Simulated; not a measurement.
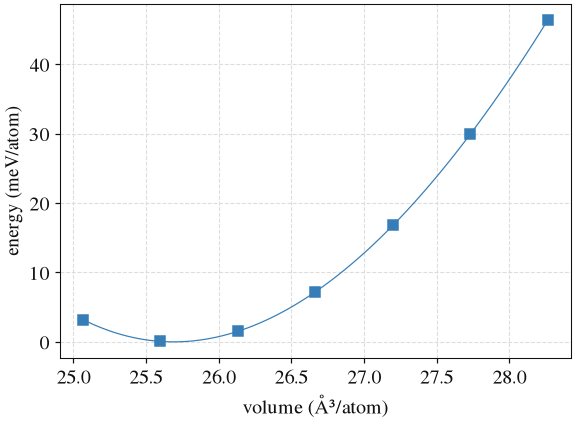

The plot gives the computed energy against volume for Sb, space group Fm-3m (No. 225).

The given structure:
```
CELL_PARAMETERS angstrom
0.00000 2.37124 2.37124
2.37124 0.00000 2.37124
2.37124 2.37124 0.00000
ATOMIC_POSITIONS crystal
Sb 0.00000 0.00000 0.00000
```

Computed with an electronic-structure code: plane-wave DFT, no spin polarisation; energies at scaled volumes of the given cell, shape and fractions fixed, counted from the fit's minimum, third-order Birch-Murnaghan fit. Level: LDA.

```tsv
setting	value
k mesh	10×10×10
occupations	Fermi–Dirac
smearing width	0.05 eV
potentials	built-in PAW
wave cutoff	420 eV
density cutoff	1680 eV
```

This calculation gives: equilibrium volume 25.69 Å³/atom and bulk modulus 65.6 GPa.

Now the level changes from LDA to r2SCAN. The second calculation uses wave cutoff 500.0 eV. How do these quantities change?

The equilibrium volume rises from 25.69 to 27.15 Å³/atom (+5.7 %) and the bulk modulus falls from 65.6 to 57.6 GPa (−12 %).

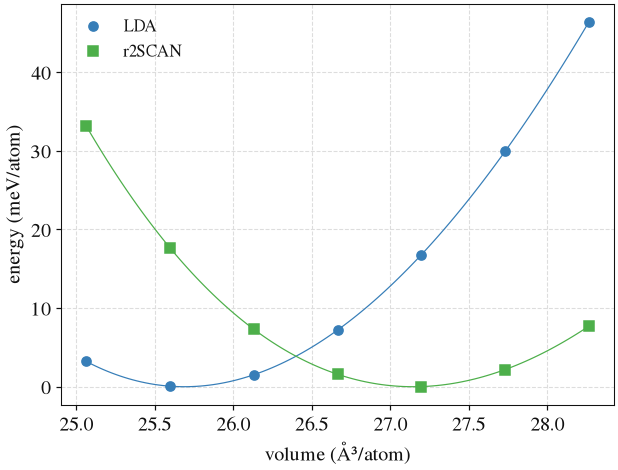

The two results together.

V0 and the bulk modulus come from third-order Birch–Murnaghan fits.

Wall times: LDA single point (7 runs), 0.64 to 0.81 s each; r2SCAN single point (7 runs), 1.2 to 1.9 s each; LDA equation of state, 5 s; r2SCAN equation of state, 10 s. They ran on 2 threads of Arm Neoverse V1. Each time covers all that its run computed. The hosts were shared with other jobs. The program was a development build.
